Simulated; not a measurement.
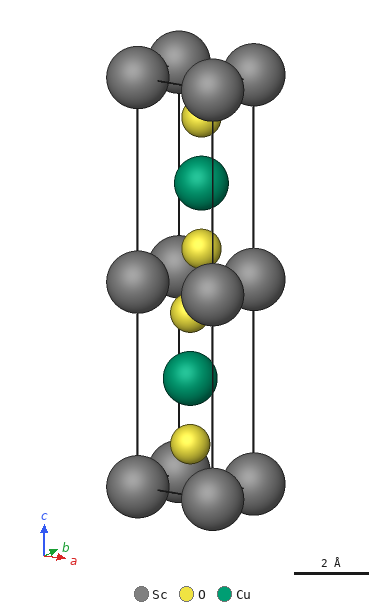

Spheres-only drawing of the structure, looking slightly off an axis. The box is the simulation cell; atoms on or close to its faces, edges and corners are drawn wherever they repeat.

```xyz
8
Lattice="3.1987 0.0000 0.0000 -1.5993 2.7701 0.0000 0.0000 0.0000 11.2345" Properties=species:S:1:pos:R:3 pbc="T T T"
Sc    0.0000    0.0000    0.0000
Sc    0.0000    0.0000    5.6173
O    -0.0002    1.8468    1.0044
O     1.5992    0.9233    6.6216
O    -0.0002    1.8468    4.6129
O     1.5993    0.9236   10.2301
Cu   -0.0002    1.8468    2.8086
Cu    1.5992    0.9233    8.4259
```

Method used: DFT, PAW plane waves, r2SCAN. It ran with a basis cut at 500 eV, k-point mesh 9×9×3, Gaussian smearing of 0.032 eV, no spin polarisation.

How are the electrons shared out in a Bader analysis?

Sc +2.09 e; Cu +0.58 e; O -1.34 e.

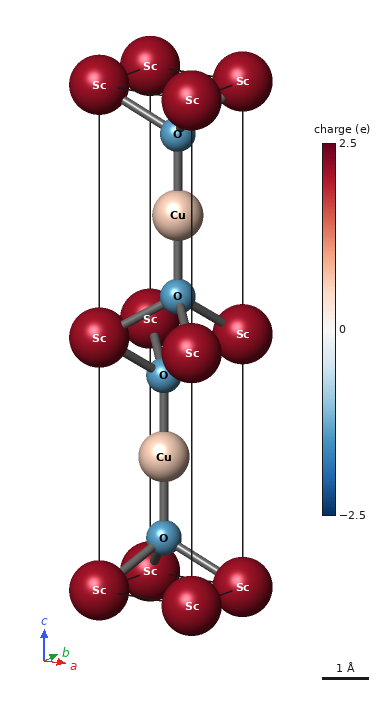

The atoms coloured by those charges.

About the cell: it is an entry, possibly a prediction, of the Crystallography Open Database, scaled to 96.5 % of the listed volume, and it is unrelaxed. It was run through an electronic-structure code as a DFT input.

Timing: the run behind this (8 atoms in its input) took 97 s (wall time) on one thread (processor not recorded). The program was a development build.
